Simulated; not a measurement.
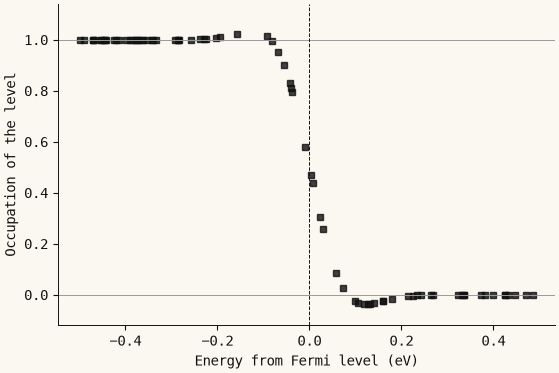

Occupations of the one-electron levels of the k mesh against their energy, from a run on BaAs2Pd2, space group I4/mmm, 5 atoms in the cell, with the program.

Name the smearing function and its width.

Answer. Methfessel-Paxton smearing with a width of 0.1 eV. The occupations overshoot on both sides, up to 1.024 below the Fermi level and down to −0.035 above it; for the first-order scheme these extremes (±0.035) lie 1.22 widths, here 0.12 eV, from the Fermi level.

The run behind this (5 atoms in its input) took 24 s of wall time on one thread of Arm Neoverse V1. The host was shared, and the program was a development build.
